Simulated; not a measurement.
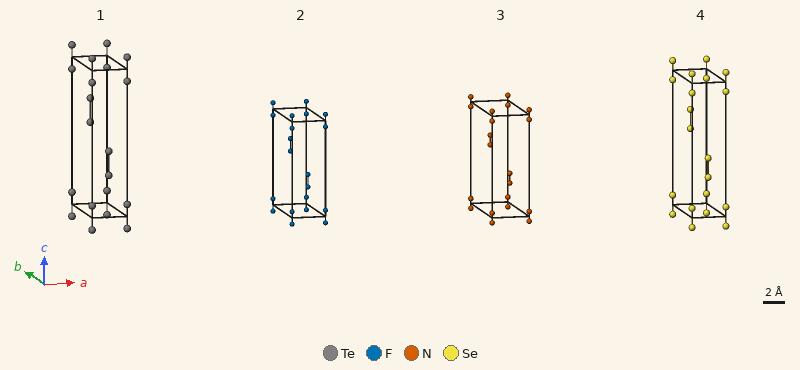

One structure type (space group R-3m for the parent) with different elements on its sites, each relaxed in cell and atoms to zero pressure (within 0.1 GPa). Style: ball-and-stick. Shown: the conventional cell (3 times the calculation's cell), from a free direction. Lengths and directions refer to the drawn axes.

These are results of an electronic-structure code, DFT PBE+D3(BJ), scalar-relativistic, plane waves, PAW, not measurements. (plane-wave cutoff 420 eV; occupations gaussian; no spin polarisation) The k-mesh is chosen for each cell (15×15×15, 9×9×9). Smearing widths differ between the runs.

**Give the formulas, and rank the crystals by volume per atom, smallest first.**

2 = F (17.5 Å³), 3 = N (22.9 Å³), 4 = Se (25.1 Å³), 1 = Te (29.6 Å³).

Time and hardware: 4 of the runs behind this (PBE+D3(BJ) cell relaxation; inputs of 2 atoms) took 37 to 47 s of wall time each, on one thread of various AMD EPYC and Intel Xeon processors (where recorded). Some hosts were shared, and the program was a development build.
